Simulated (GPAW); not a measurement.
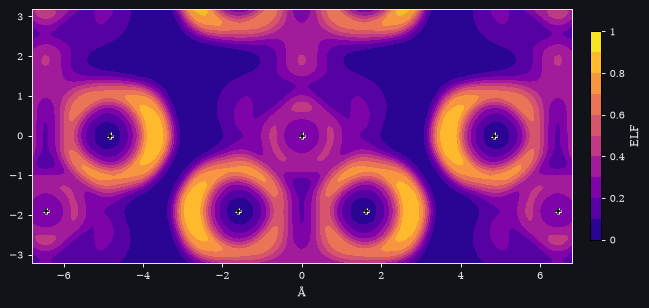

The ELF on a plane through atoms (crosses mark nuclei in the plane).

Theory: Kohn-Sham DFT of a periodic cell, PBE, GPAW PAW data sets (gpaw-data 1.2.1) (GPAW).

Candidates:
A. MoSe$_{2}$, a = 3.29 Å, b = 3.29 Å, c = 12.90 Å, α = 90.00°, β = 90.00°, γ = 120.00°. Space group P6₃/mmc; not relaxed (largest force 1.1 eV/Å); computed pressure about 8 GPa in this cell.
B. GaSb, a = 4.24 Å, b = 4.41 Å, c = 6.12 Å, α = 90.00°, β = 90.00°, γ = 90.00°. Space group Imm2; not relaxed (largest force 0.3 eV/Å); computed pressure about 2 GPa in this cell.
C. Al, a = 2.82 Å, b = 2.84 Å, c = 2.86 Å, α = 92.09°, β = 117.45°, γ = 119.73°. Space group P-1.

**Which candidate gave the map?**

Candidate A: MoSe$_{2}$ on the (110) plane of the conventional cell, which holds Mo and Se. Mo–Se (2.49 Å): the ELF is about 0.50 at the midpoint.

Timing: 3 timed runs behind this (PBE single point) took 48 to 98 s of wall time each, on one thread of Arm Neoverse V1 or Arm Neoverse V2. The hosts were shared, so the times are rough.
